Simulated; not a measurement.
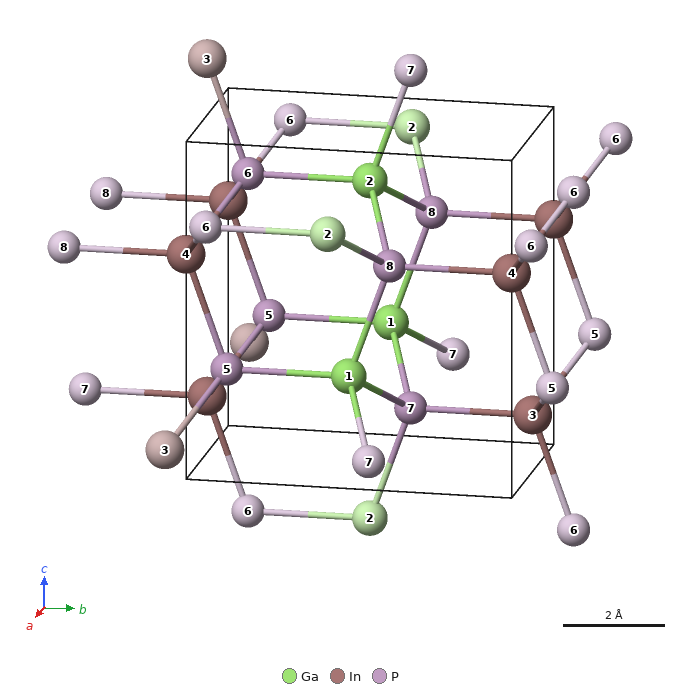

**Figure 1.** The starting structure (ball-and-stick view of the cell of the calculation, seen slightly off an axis; neighbours outside the cell are drawn fainter; atoms are numbered from 1 in the order of the input). Near neighbours in the crystal (not all of them lie inside the picture): Ga has 4 P at 2.48 to 2.49 Å; In has 4 P at 2.48 to 2.49 Å; P has 1 Ga at 2.49 Å and 3 In at 2.48 Å; P has 3 Ga at 2.48 Å and 1 In at 2.49 Å.

**Geometry relaxation, with input and output: InGaP$_{2}$ (part 1 of 2)**

The run: geometry relaxation of InGaP$_{2}$ (P3m1, 8 atoms in the cell). Method and program: DFT PBE, scalar-relativistic, plane waves, PAW.

The structure derives from a Materials Project entry. The run did not end well. It belongs to a series of runs on one base structure; here: 2 of 4 In sites taken by Ga, cell and atoms relaxed. Figures and captions count atoms from 1; the log counts them from 0 in places.

The input:
```yaml
crystal:
  lattice:
    - [-4.044511809, 0.0, 0.0]
    - [0.0, 0.0, -6.6488223968]
    - [0.0, -7.0052999449, 0.0]
  atoms:
    - { symbol: Ga, position: [1.0, 0.4997305045, 0.3333333333] }
    - { symbol: Ga, position: [0.5, 0.4997305045, 0.8333333333] }
    - { symbol: In, position: [0.5, 0.9997305045, 0.1666666667] }
    - { symbol: In, position: [1.0, 0.9997305045, 0.6666666667] }
    - { symbol: P, position: [1.0, 0.1252684955, 0.3333333333] }
    - { symbol: P, position: [0.5, 0.1252684955, 0.8333333333] }
    - { symbol: P, position: [0.5, 0.6252684955, 0.1666666667] }
    - { symbol: P, position: [1.0, 0.6252684955, 0.6666666667] }
basis:
  ecutwfc: 420
kpoints:
  mp_grid: { grid: [10, 6, 6] }
hamiltonian:
  xc: pbe
scf:
  occupations: { method: gaussian, width: 0.01 }
output:
  forces: true
  stress: true
  eigenvalues: true
relax:
  adjacent_minimum: "off"
  f_tol: 0.015
  max_steps: 60
  cell: { stress_tol: 0.15 }
```

Launch command:
```bash
dft run input.yaml --threads 1 --pin off --max-ram 2560MiB --backend cpu --events-out ev --progress --plain --runs-dir out
```

Log:
```
Engine: dft, aarch64-unknown-linux-gnu
Pseudopotentials: kind: paw
Pseudopotential: Ga, paw, valence charge 13, recommended cutoff 420 eV (normal), Ga.paw
Pseudopotential: In, paw, valence charge 13, recommended cutoff 420 eV (normal), In.paw
Pseudopotential: P, paw, valence charge 5, recommended cutoff 420 eV (normal), P.paw
Functional definition: PBE
  parameter kappa = 0.804
  parameter beta = 0.06672455060314922
  exchange = pbe_x(kappa = kappa, mu = beta*pi^2/3)
  correlation = pbe_c(beta = beta)
Crystal: 8 atoms, lattice volume = 188.381 Å³
Basis set: ecut = 420 eV, 3661 PW (Γ), exchange–correlation on 60×90×96 points (8 copies of the dense FFT grid, shifted against one another)
Bands: 44, of which v1, the nominal top of the filled ones, is band 36 counted from 1 (35 counted from 0)
Symmetry: 4 space group operations
Space group: P3m1 (ITA 156), of the structure as read, at distance tolerance 5.7e-5 Å
k-points: 120 of 360 (time reversal used)
Non-local potential: Ga, projectors of the file, l = 0: 2, l = 1: 2, l = 2: 3, l = 3: 1
Non-local potential: In, projectors of the file, l = 0: 2, l = 1: 2, l = 2: 2, l = 3: 2
Non-local potential: P, projectors of the file, l = 0: 2, l = 1: 2, l = 2: 2
PAW form: soft (Blöchl's): semilocal exchange-correlation on the pseudo side does not see the compensation charge
PAW one-centre angular grid: Ga, 590 points (default); XC on 64 Gauss nodes
PAW one-centre angular grid: In, 590 points (default); XC on 64 Gauss nodes
PAW one-centre angular grid: P, 110 points (default); XC on 64 Gauss nodes
Initial density: superposition of atomic densities (neutral atoms: chi_scale 0, normalization atom), corrected by the library's trained network
Initial wavefunctions: pseudopotential atomic-orbital guess
Functional: x = pbe(κ = 0.804, μ = 0.2195149727645171), c = pbe(β = 0.06672455060314922)
SCF iter   1: F=—  HF=-21786.530211 eV  |F-HF|=—  |Δ(HF+E_count)|=         —  Δρ=1.61e-3  dr2=1.26e-2  ethr=1.77e-3  ⟨swp⟩=8.5  Hψ=24747  notcnv=0  defer=1
preconditioner: auto → Resta (q_TF=auto, 2.324 Å⁻¹)  ε∞=3.9  [insulator: Δε(μ)=0.611 eV  Ē_g=13.459 eV  σ=0.010 eV  W_gap=1.00  n_scr=38 (ndim 8)  ℏωp=23.0 eV  f_vac=0.031  D(μ)=0.00/eV (n_scr^D=0)  ε∞_Penn≈3.9]
SCF iter   2: F=—  HF=-21786.523291 eV  |F-HF|=—  |Δ(HF+E_count)|=   6.92e-3  Δρ=7.83e-4  dr2=2.19e-3  ethr=1.76e-5  ⟨swp⟩=3.0  Hψ=11955  notcnv=0  defer=416
SCF iter   3: F=—  HF=-21786.523087 eV  |F-HF|=—  |Δ(HF+E_count)|=   2.05e-4  Δρ=3.88e-4  dr2=3.59e-4  ethr=3.05e-6  ⟨swp⟩=2.0  Hψ=9729  notcnv=0  defer=416
SCF iter   4: F=—  HF=-21786.522992 eV  |F-HF|=—  |Δ(HF+E_count)|=   9.48e-5  Δρ=1.53e-4  dr2=8.06e-5  ethr=4.98e-7  ⟨swp⟩=2.0  Hψ=9171  notcnv=0  defer=416
SCF iter   5: F=—  HF=-21786.523023 eV  |F-HF|=—  |Δ(HF+E_count)|=   3.16e-5  Δρ=4.88e-5  dr2=6.48e-6  ethr=1.12e-7  ⟨swp⟩=2.0  Hψ=6779  notcnv=0  defer=416
SCF iter   6: F=—  HF=-21786.523031 eV  |F-HF|=—  |Δ(HF+E_count)|=   7.60e-6  Δρ=1.49e-5  dr2=4.98e-7  ethr=9.01e-9  ⟨swp⟩=2.0  Hψ=9184  notcnv=0  defer=416
SCF iter   7: F=-21786.523032 eV  HF=-21786.523032 eV  |F-HF|=3.29e-8  |Δ(HF+E_count)|=   8.52e-7  Δρ=3.80e-6  dr2=3.52e-8  ethr=1.39e-10  ⟨swp⟩=12.2  Hψ=25251  notcnv=0
SCF 1 converged in 7 iterations: F = -21786.523032 eV  dr2 = 3.52e-8
  greatest PAW one-centre occupation: 0.994 electrons in one spin orbital (limit 2), on the Ga atom at site 1 (counted from 0), in its partial waves of l = 2
relax step   1: F+E_penalty+E_count = -21786.52303192 eV  Δ(F+E_penalty+E_count) = +0.000e0 eV  max|allowed force component| = 1.267e0 eV/Å  Δτ_max = 0.0000 Å  P = +0.979 GPa  Ω = 188.381 Å³  (7 SCF iters, dr2 threshold 1.00e-7 eV, accepted)
Crystal: 8 atoms, lattice volume = 191.072 Å³
Basis set: ecut = 420 eV, 3705 PW (Γ), exchange–correlation on 60×90×96 points (8 copies of the dense FFT grid, shifted against one another)
Initial density: handed on by an earlier stage of this run
Initial wavefunctions: those handed on with the density
iter 1 solved again at ethr=1.05e-4 eV; its pass at ethr=3.10e-3 eV (dr2=7.56e-2 eV) is discarded
SCF iter   1: F=—  HF=-21786.761678 eV  |F-HF|=—  |Δ(HF+E_count)|=         —  Δρ=5.36e-3  dr2=7.65e-2  ethr=1.05e-4  ⟨swp⟩=2.5  Hψ=28196  notcnv=0
preconditioner: auto → Resta (q_TF=auto, 2.319 Å⁻¹)  ε∞=3.9  [insulator: Δε(μ)=0.472 eV  Ē_g=13.364 eV  σ=0.010 eV  W_gap=1.00  n_scr=38 (ndim 8)  ℏωp=22.8 eV  f_vac=0.031  D(μ)=0.00/eV (n_scr^D=0)  ε∞_Penn≈3.9]
SCF iter   2: F=—  HF=-21786.750498 eV  |F-HF|=—  |Δ(HF+E_count)|=   1.12e-2  Δρ=2.96e-3  dr2=1.57e-2  ethr=1.05e-4  ⟨swp⟩=3.1  Hψ=7987  notcnv=0
SCF iter   3: F=—  HF=-21786.749008 eV  |F-HF|=—  |Δ(HF+E_count)|=   1.49e-3  Δρ=6.84e-4  dr2=1.15e-3  ethr=2.19e-5  ⟨swp⟩=3.4  Hψ=8483  notcnv=0  defer=1
SCF iter   4: F=—  HF=-21786.749080 eV  |F-HF|=—  |Δ(HF+E_count)|=   7.23e-5  Δρ=2.14e-4  dr2=9.14e-5  ethr=1.59e-6  ⟨swp⟩=2.7  Hψ=10686  notcnv=0
SCF iter   5: F=—  HF=-21786.749032 eV  |F-HF|=—  |Δ(HF+E_count)|=   4.80e-5  Δρ=1.03e-4  dr2=2.64e-5  ethr=1.27e-7  ⟨swp⟩=2.0  Hψ=9599  notcnv=0
SCF iter   6: F=—  HF=-21786.749044 eV  |F-HF|=—  |Δ(HF+E_count)|=   1.13e-5  Δρ=3.49e-5  dr2=3.68e-6  ethr=3.66e-8  ⟨swp⟩=2.0  Hψ=9624  notcnv=0
SCF iter   7: F=-21786.749047 eV  HF=-21786.749047 eV  |F-HF|=3.40e-7  |Δ(HF+E_count)|=   3.53e-6  Δρ=9.57e-6  dr2=1.90e-7  ethr=1.11e-9  ⟨swp⟩=8.1  Hψ=23738  notcnv=0
the search or the solves at the SCF's close seem to have found levels that the self-consistency loop had missed (the run counts 1). By its estimate they hold under 1e-12 electrons; where the run keeps them, the occupations were computed again with them
SCF 2 converged in 7 iterations: F = -21786.749047 eV  dr2 = 1.90e-7
relax step   2: F+E_penalty+E_count = -21786.74904749 eV  Δ(F+E_penalty+E_count) = -2.260e-1 eV  max|allowed force component| = 4.042e-1 eV/Å  Δτ_max = 0.1290 Å  P = -0.806 GPa  Ω = 191.072 Å³  energy of the carried Pulay correction = -6.200e-4 eV  (7 SCF iters, dr2 threshold 8.00e-7 eV, accepted)
Crystal: 8 atoms, lattice volume = 189.619 Å³
Basis set: ecut = 420 eV, 3693 PW (Γ), exchange–correlation on 60×90×96 points (8 copies of the dense FFT grid, shifted against one another)
iter 1 solved again at ethr=6.55e-6 eV; its pass at ethr=3.10e-3 eV (dr2=4.72e-3 eV) is discarded
SCF iter   1: F=—  HF=-21786.780188 eV  |F-HF|=—  |Δ(HF+E_count)|=         —  Δρ=1.60e-3  dr2=4.73e-3  ethr=6.55e-6  ⟨swp⟩=3.8  Hψ=30858  notcnv=0
preconditioner: auto → Resta (q_TF=auto, 2.322 Å⁻¹)  ε∞=3.9  [insulator: Δε(μ)=0.447 eV  Ē_g=13.394 eV  σ=0.010 eV  W_gap=1.00  n_scr=38 (ndim 8)  ℏωp=22.9 eV  f_vac=0.027  D(μ)=0.00/eV (n_scr^D=0)  ε∞_Penn≈3.9]
SCF iter   2: F=—  HF=-21786.779358 eV  |F-HF|=—  |Δ(HF+E_count)|=   8.30e-4  Δρ=8.95e-4  dr2=1.45e-3  ethr=6.55e-6  ⟨swp⟩=2.5  Hψ=6745  notcnv=0
SCF iter   3: F=—  HF=-21786.779051 eV  |F-HF|=—  |Δ(HF+E_count)|=   3.07e-4  Δρ=1.12e-4  dr2=5.12e-5  ethr=2.01e-6  ⟨swp⟩=2.6  Hψ=7844  notcnv=0
SCF iter   4: F=—  HF=-21786.779029 eV  |F-HF|=—  |Δ(HF+E_count)|=   2.28e-5  Δρ=5.27e-5  dr2=6.08e-6  ethr=7.11e-8  ⟨swp⟩=2.0  Hψ=9619  notcnv=0
SCF iter   5: F=—  HF=-21786.779031 eV  |F-HF|=—  |Δ(HF+E_count)|=   2.74e-6  Δρ=3.19e-5  dr2=1.85e-6  ethr=1.11e-9  ⟨swp⟩=8.1  Hψ=25375  notcnv=0
SCF iter   6: F=-21786.779031 eV  HF=-21786.779031 eV  |F-HF|=1.44e-7  |Δ(HF+E_count)|=   2.02e-7  Δρ=6.72e-6  dr2=8.68e-8  ethr=1.11e-9  ⟨swp⟩=6.2  Hψ=22683  notcnv=0
SCF 3 converged in 6 iterations: F = -21786.779031 eV  dr2 = 8.68e-8
relax step   3: F+E_penalty+E_count = -21786.77903128 eV  Δ(F+E_penalty+E_count) = -2.998e-2 eV  max|allowed force component| = 6.880e-2 eV/Å  Δτ_max = 0.0327 Å  P = -0.214 GPa  Ω = 189.619 Å³  energy of the carried Pulay correction = -2.862e-4 eV  (6 SCF iters, dr2 threshold 8.00e-7 eV, accepted)
Crystal: 8 atoms, lattice volume = 189.055 Å³
Basis set: ecut = 420 eV, 3673 PW (Γ), exchange–correlation on 60×90×96 points (8 copies of the dense FFT grid, shifted against one another)
iter 1 solved again at ethr=1.69e-7 eV; its pass at ethr=3.10e-3 eV (dr2=1.22e-4 eV) is discarded
SCF iter   1: F=—  HF=-21786.780254 eV  |F-HF|=—  |Δ(HF+E_count)|=         —  Δρ=2.65e-4  dr2=1.28e-4  ethr=1.69e-7  ⟨swp⟩=3.7  Hψ=26768  notcnv=0
preconditioner: auto → Resta (q_TF=auto, 2.323 Å⁻¹)  ε∞=3.9  [insulator: Δε(μ)=0.492 eV  Ē_g=13.407 eV  σ=0.010 eV  W_gap=1.00  n_scr=38 (ndim 8)  ℏωp=22.9 eV  f_vac=0.027  D(μ)=0.00/eV (n_scr^D=0)  ε∞_Penn≈3.9]
SCF iter   2: F=—  HF=-21786.780209 eV  |F-HF|=—  |Δ(HF+E_count)|=   4.50e-5  Δρ=1.35e-4  dr2=3.22e-5  ethr=1.69e-7  ⟨swp⟩=2.2  Hψ=6427  notcnv=0
SCF iter   3: F=—  HF=-21786.780207 eV  |F-HF|=—  |Δ(HF+E_count)|=   2.40e-6  Δρ=2.60e-5  dr2=2.04e-6  ethr=4.47e-8  ⟨swp⟩=2.5  Hψ=7912  notcnv=0
SCF iter   4: F=-21786.780207 eV  HF=-21786.780207 eV  |F-HF|=5.41e-8  |Δ(HF+E_count)|=   8.37e-7  Δρ=8.25e-6  dr2=1.73e-7  ethr=6.28e-10  ⟨swp⟩=7.4  Hψ=24642  notcnv=0
SCF 4 converged in 4 iterations: F = -21786.780207 eV  dr2 = 1.73e-7
relax step   4: F+E_penalty+E_count = -21786.78020748 eV  Δ(F+E_penalty+E_count) = -1.176e-3 eV  max|allowed force component| = 2.113e-2 eV/Å  Δτ_max = 0.0035 Å  P = -0.012 GPa  Ω = 189.055 Å³  energy of the carried Pulay correction = -1.560e-4 eV  (4 SCF iters, dr2 threshold 4.52e-7 eV, accepted)
Crystal: 8 atoms, lattice volume = 189.016 Å³
Basis set: ecut = 420 eV, 3657 PW (Γ), exchange–correlation on 60×90×96 points (8 copies of the dense FFT grid, shifted against one another)
iter 1 solved again at ethr=1.29e-8 eV; its pass at ethr=3.10e-3 eV (dr2=9.29e-6 eV) is discarded
SCF iter   1: F=—  HF=-21786.780311 eV  |F-HF|=—  |Δ(HF+E_count)|=         —  Δρ=7.54e-5  dr2=1.12e-5  ethr=1.29e-8  ⟨swp⟩=3.0  Hψ=26310  notcnv=0
```

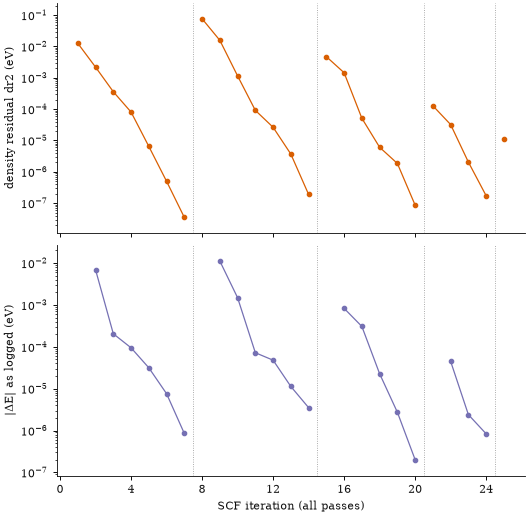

**Figure 2.** Convergence of the self-consistent field: density residual dr2 and size of the energy change against the SCF iteration. Dotted lines part the SCF passes that the log prints in full.

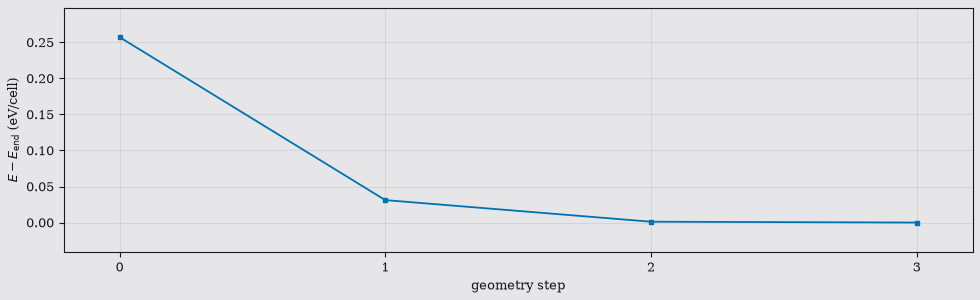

**Figure 3.** Progress of the relaxation, step by step (the first geometry is step 0 here and step 1 in the log).

Run time: the PBE cell relaxation behind this (8 atoms in its input) was stopped at its time limit after 9.1 min of wall time on one thread of Arm Neoverse V2, with a peak memory of 0.92 GiB. The host was shared with other jobs. The program was a development build.
